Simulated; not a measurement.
Sn₅Ge: space group Imm2 (No. 44), a = 4.600 Å, b = 13.813 Å, c = 6.515 Å, α = 90.00°, β = 90.00°, γ = 90.00°. Origin: the geometry relaxed with the program, DFT PBE, scalar-relativistic, plane waves, PAW. Forms under 0.4 % of the area are left out. Forms are taken in the Laue class: a face and its opposite count as one form.

**Which faces does the BFDH rule predict for this crystal?**

The forms computed, by share of the surface:

```csv
form,faces,d (Å),share of area (%)
{011},4,5.893,41.2
{020},2,6.906,28.9
{110},4,4.365,26.1
{101},4,3.758,3.8
```

Widths along a, b and c stand as 1.00 : 0.60 : 0.78.

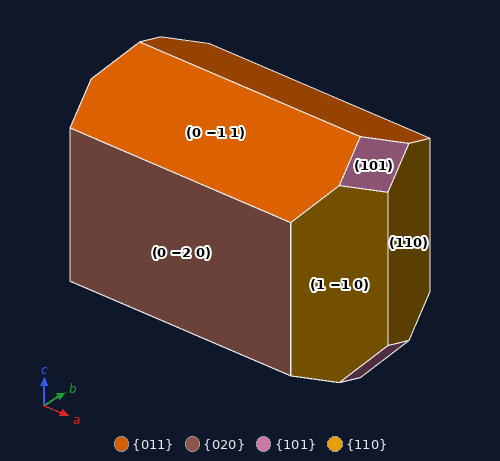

The computed shape, faces indexed. The rule is geometric and ignores bonding and growth conditions.

Run time: the PBE cell relaxation behind this (6 atoms in its input) took 4 min on one thread of Intel Xeon 6975P-C (Granite Rapids), with a peak memory of 0.97 GiB. The host was shared, and the program was a development build.
